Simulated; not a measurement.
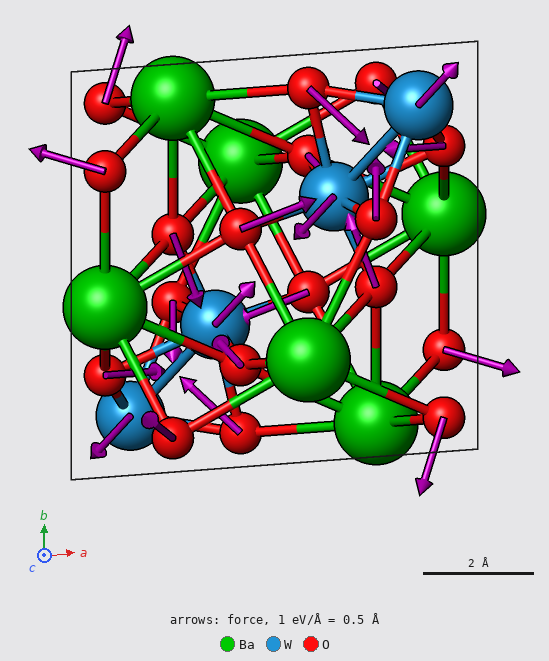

Starting geometry of solid Ba$_{3}$W$_{2}$O$_{9}$ (set up in R-3c) with the computed forces as purple arrows. The picture is a ball-and-stick view of the cell of the calculation, seen along the c axis.

All numbers below come from an electronic-structure code, DFT, PBE, plane-wave PAW, default files, scalar-relativistic. (plane-wave cutoff 420 eV; k-point mesh 3 × 3 × 3; occupations fermi dirac; smearing width 0.02 eV; no spin polarisation; atoms relaxed in a fixed cell; force threshold 0.02 eV/Å; at most 60 steps)

**Is this structure relaxed? If not, where do the atoms go?**

It isn't relaxed: the largest force vector, on O atoms, is 3.11 eV/Å. The final displacements follow the starting forces only in part (cosine between the two patterns 0.80). The largest moves, 0.20 Å, are those of O atoms. Largest moves by element: O 0.20 Å, Ba 0.05 Å, W 0.02 Å. The cell stays as it was. Some distances before and after: Ba–O 2.875 → 3.014 Å, O–W 2.227 → 2.091 Å, Ba–O 2.875 → 2.976 Å, O–W 1.901 → 1.821 Å. Bond angles that change, for instance: W–O–W 81.4° → 89.5°, Ba–O–W 166.7° → 174.1°, Ba–O–Ba 180.0° → 172.9°. The space group stays R-3c (No. 167). After 4 accepted moves (6 points after the start) the energy has fallen by 131 meV per atom. Largest force component: 3.1 eV/Å at the start, 0.008 eV/Å at the end. The line search rejected the trial step at point 2 of the run, counted from 0. 1 step only repeated the SCF at the same geometry.

The run behind this (28 atoms in its input) took 36 s of wall time on 4 threads (processor not recorded). Launch command: `dft run input.yaml --threads 4 --pin off --max-ram 8192MiB --backend cpu --events-out ev --progress --plain --runs-dir out`. The program was a development build.
